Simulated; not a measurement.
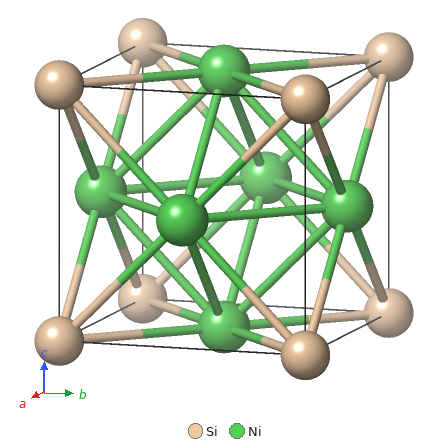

System: SiNi₃, space group Pm-3m (No. 221). The picture shows the conventional cell.

The given structure:
```xyz
4
Lattice="3.5420 0.0000 0.0000 0.0000 3.5420 0.0000 0.0000 0.0000 3.5420" Properties=species:S:1:pos:R:3 pbc="T T T"
Si    0.0000    0.0000    0.0000
Ni    0.0000    1.7710    1.7710
Ni    1.7710    0.0000    1.7710
Ni    1.7710    1.7710    0.0000
```

How it was computed, with an electronic-structure code: volume and cell lengths of one structure relaxed by several density functionals; plane waves with PAW datasets, Γ-centred k mesh. All runs: no spin polarisation.

- occupations: Gaussian
- smearing width: 0.1 eV

The space group named is that of the starting cell.

Describe the result: the volume by functional. The cases: PBE+D3(BJ); PBEsol; PBE.

PBEsol gives 10.365 Å³/atom, PBE+D3(BJ) 10.404 Å³/atom and PBE 10.776 Å³/atom.

| functional | volume (Å³/atom) |
| --- | --- |
| PBE+D3(BJ) | 10.404 |
| PBEsol | 10.365 |
| PBE | 10.776 |

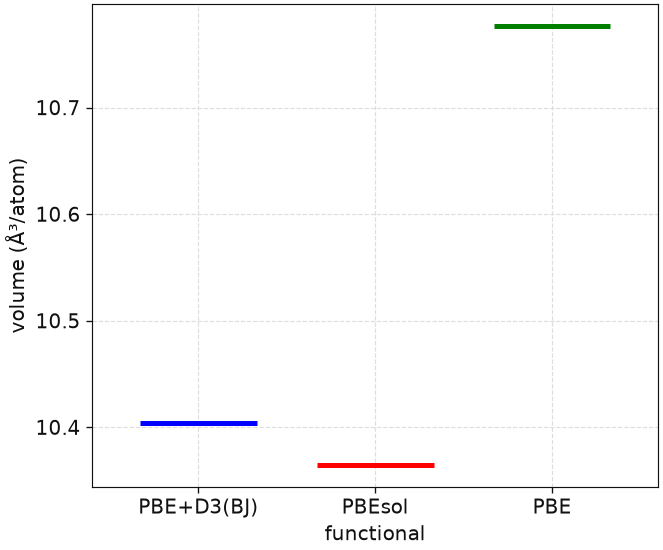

Note: no spin polarisation, a magnetic state may lie lower.

Wall times with 4 atoms in the input, where recorded: PBE+D3(BJ) cell relaxation, 17 s; PBEsol cell relaxation, 18 s; PBE cell relaxation, 18 s. They ran on one thread of Intel Xeon Platinum 8581C (Emerald Rapids). Each time covers all that its run computed. The hosts were shared with other jobs. The program was a development build.
